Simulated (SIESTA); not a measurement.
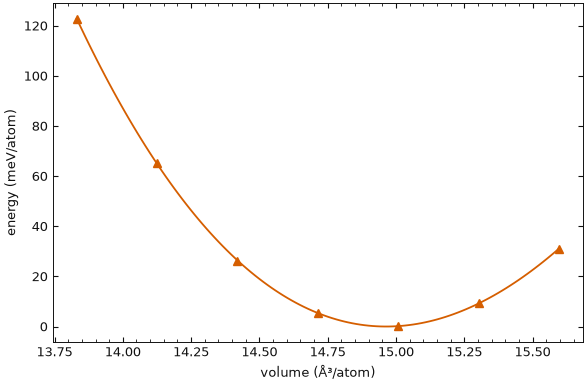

The plot gives the computed energy against volume.

How it was computed, with SIESTA 5.4.2: DFT in numerical atomic orbitals with pseudopotentials, non-collinear spins; energies at scaled volumes of the given cell, shape and fractions fixed, counted from the fit's minimum, third-order Birch-Murnaghan fit. Level: PBE, spin-orbit coupling, noncollinear.

### For which of these solids was it computed?
A. CdS, P6_3mc (No. 186)
B. Re, P6_3/mmc (No. 194)
C. Bi, Im-3m (No. 229)

B, Re: energy from 0 meV/atom to 123 meV/atom, V0 14.96 Å³/atom, B0 400 GPa. The others give: CdS, energy from 0.02 meV/atom to 52.60 meV/atom, V0 26.19 Å³/atom, B0 54.9 GPa; Bi, energy from 0.02 meV/atom to 76.86 meV/atom, V0 32.9 Å³/atom, B0 48.3 GPa.

For Bi, limits of the calculation: the fit and the printed pressures may not fully agree, or the minimum may lie near the end of the range; mulliken charges of long orbitals.

For CdS, limits of the calculation: mulliken charges of long orbitals; the atomic fractions, and in a volume scan the shape, are frozen while scaling, which makes layered, chain and framework solids too stiff.

For Re, limits of the calculation: coarse k mesh; mulliken charges of long orbitals; short basis over semicore shells; the atomic fractions, and in a volume scan the shape, are frozen while scaling, which makes layered, chain and framework solids too stiff.

Timing: 3 timed runs behind this (PBE equation of state with spin-orbit coupling) needed 4.1 to 22 min of wall time each, on one thread of Arm Neoverse V1 or Intel Xeon Platinum 8488C (Sapphire Rapids). The hosts were shared with other jobs, which can slow a run.
